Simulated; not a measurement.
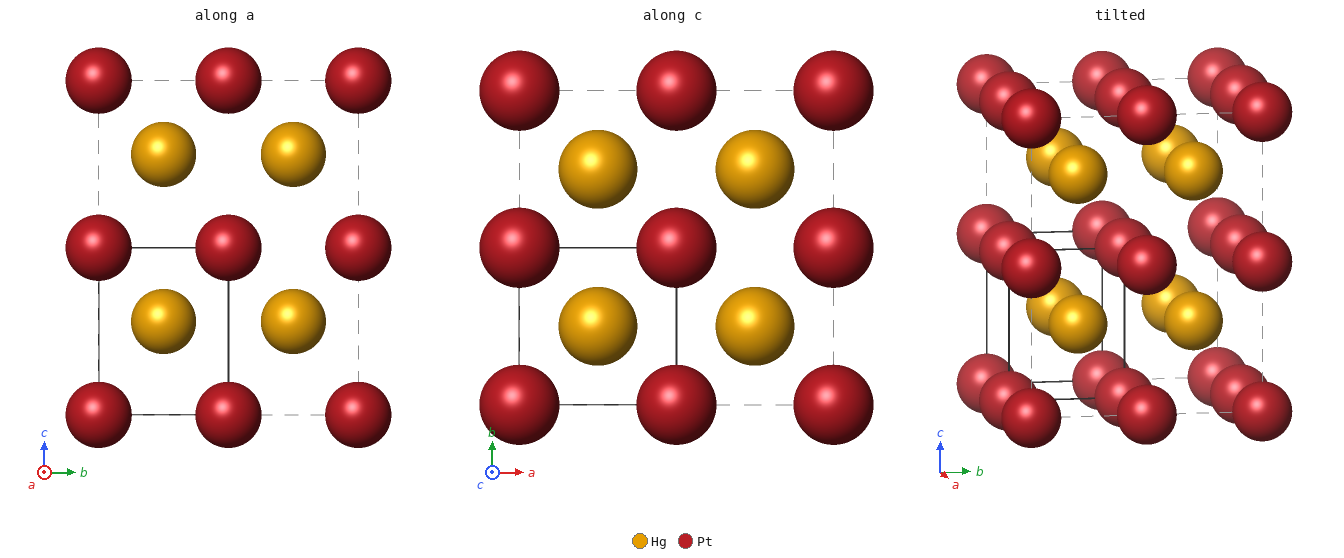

Crystal structure, spheres-only style, seen along the a axis, along the c axis and slightly off an axis. Solid lines give the conventional unit cell, repeated here 2×2×2 times. Cell: a = 2.971 Å, b = 2.971 Å, c = 3.825 Å, α = 90.00°, β = 90.00°, γ = 90.00°.

Describe the crystal.

Chemical formula HgPt. Symmetry: P4mm (No. 99), primitive tetragonal lattice. Content of the cell: 1 Hg, 1 Pt (Z = 1).

Provenance: a structure as deposited in the Crystallography Open Database. The cell was then strained or its atoms displaced on purpose. It went into a calculation with the program.

At this level of theory the run's own cell isn't at rest (compressed, at 13 GPa and force components up to 2.2 eV/Å), so its distances can differ from those at equilibrium, the more so the softer the solid.

The r2SCAN single point behind this (2 atoms in its input) took 67 s of wall time on one thread of Arm Neoverse V1, with a peak memory of 0.61 GiB. The host was shared with other jobs. The program was a development build.
